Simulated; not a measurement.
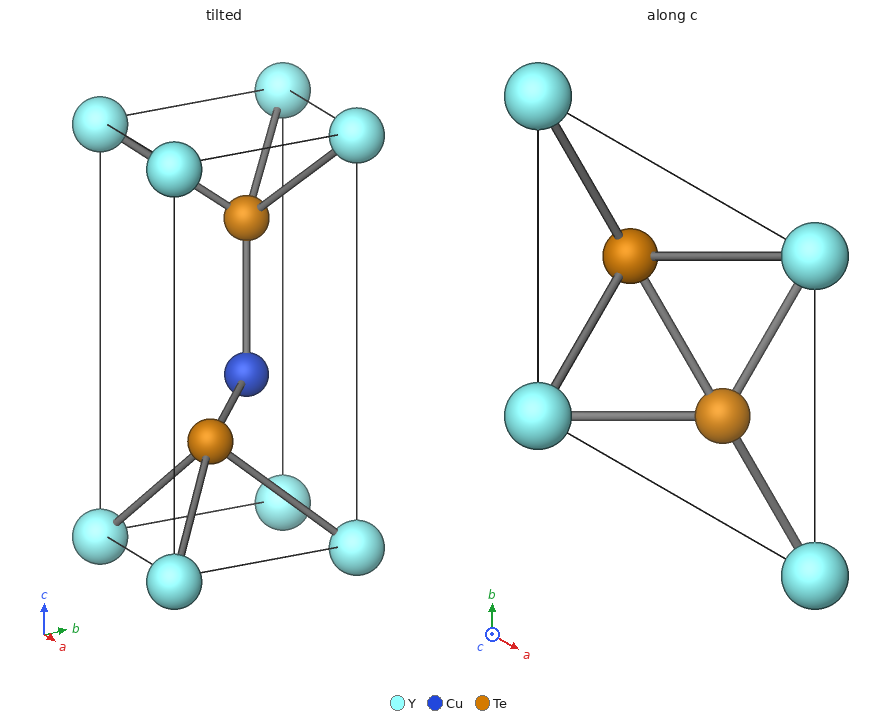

Ball-and-stick representation of a periodic structure, projected slightly off an axis and along the c axis. The conventional unit cell is outlined; an atom on or near a face, edge or corner is repeated at each equivalent position.

YCuTe$_{2}$, space group P3m1 (No. 156), a = 4.35 Å, b = 4.35 Å, c = 6.90 Å, α = 90.00°, β = 90.00°, γ = 120.00°.

The calculation used DFT, HSE06, plane waves, PAW, with plane-wave cutoff 420 eV, a 6×6×4 k-point grid, no spin polarisation.

### Metal or not?

A semiconductor at this level, with a gap of 1.19 eV, indirect; the smallest direct gap is 2.12 eV.

### Under what pressure is the structure?

The computed pressure is 0.3 GPa (compressed: it would expand).

It goes back to a structure listed in the Materials Project. Earlier steps of the study, as a rule a relaxation of our own, may have changed the cell and positions, so they can lie some per cent off the listed ones. A calculation with the program used it as input.

Run time: the HSE06 single point behind this (4 atoms in its input) took 2.9 min of wall time on 4 threads of Arm Neoverse V1, with a peak memory of 4 GiB. The host was shared with other jobs. The program was a development build.
